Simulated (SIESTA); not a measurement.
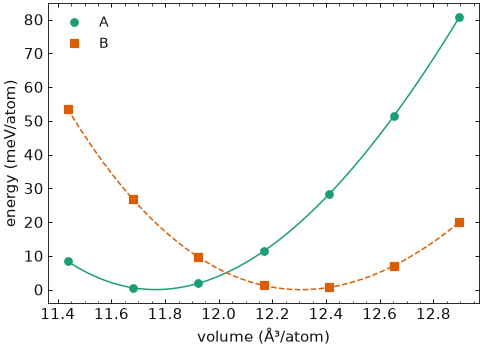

The figure compares two calculations of the energy against volume, each curve from its own zero. The first is for ZrN, space group Fm-3m (No. 225).

The cell holds 2 atoms.

Computed with SIESTA 5.4.2: DFT in numerical atomic orbitals with pseudopotentials, no spin polarisation; energies at scaled volumes of the given cell, shape and fractions fixed, counted from the fit's minimum, third-order Birch-Murnaghan fit. Level: PBE.

```
         setting                                                                     value
          k mesh                                                                  10×10×10
     occupations                                                               Fermi–Dirac
  smearing width                                                                   0.05 eV
      potentials  PseudoDojo 0.4 standard, converted to PSML, two zetas on semicore shells
program settings                                             basis DZP, mesh cutoff 800 Ry
```

In the second, the level changes from PBE to LDA.

Q: Which of A and B is the second calculation, and what did the change do?

A: A. The equilibrium volume falls from 12.31 to 11.76 Å³/atom (−4.5 %) and the bulk modulus rises from 245 to 280 GPa (+14 %). As usual, the local density approximation binds more tightly than this gradient-corrected functional.

For both, limits of the calculation: mulliken charges of long orbitals.

V0 and the bulk modulus come from third-order Birch–Murnaghan fits.

Wall time of the runs with 2 atoms in the input: LDA single point (7 runs), 68 to 86 s each; PBE single point (7 runs), 72 to 88 s each; LDA equation of state, 8.9 min; PBE equation of state, 9.3 min. They ran on one thread of Arm Neoverse V1. The times give a sense of scale, and aren't a controlled comparison. The hosts were shared with other jobs, which can slow a run.
